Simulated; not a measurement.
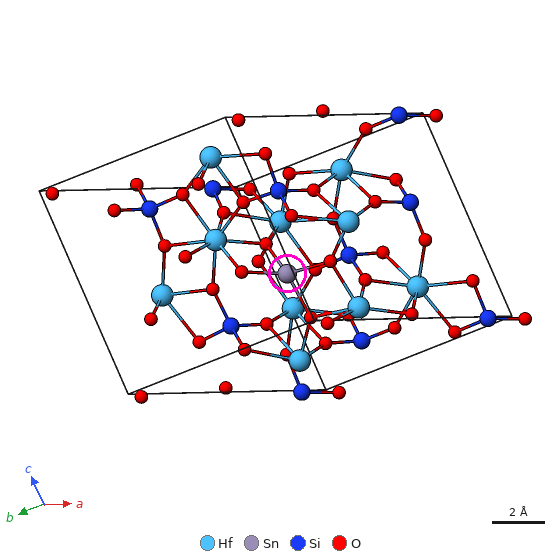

Shown here is a ball-and-stick view of the crystal, taken from a general direction. The parallelepiped is the supercell. The host is HfSiO$_{4}$, in a cell of 48 sites, and the cell carries a charge of -1. A ring marks the defect's site.

Q: Where does the cell differ from the host, and how?

A: Tin on a silicon site (a substitutional impurity). It is bonded to four O at about 2.0 Å. Not all metal-metal contacts are counted.

Level of theory and settings: DFT PBE, scalar-relativistic, plane waves, PAW, E_cut = 420 eV, a 2×2×2 grid in reciprocal space, Gaussian smearing of 0.01 eV, collinear spins.

Q: Does the calculation give a net moment?

A: Yes, 1.0 μB in the cell.

The atoms were relaxed in the host's cell with DFT PBE, scalar-relativistic, plane waves, PAW.

Timing: the PBE relaxation behind this (48 atoms in its input) took 2.3 min of wall time on 4 threads of Intel Xeon 6975P-C (Granite Rapids), with a peak memory of 3.2 GiB. The machine was shared with other jobs. The program was a development build.
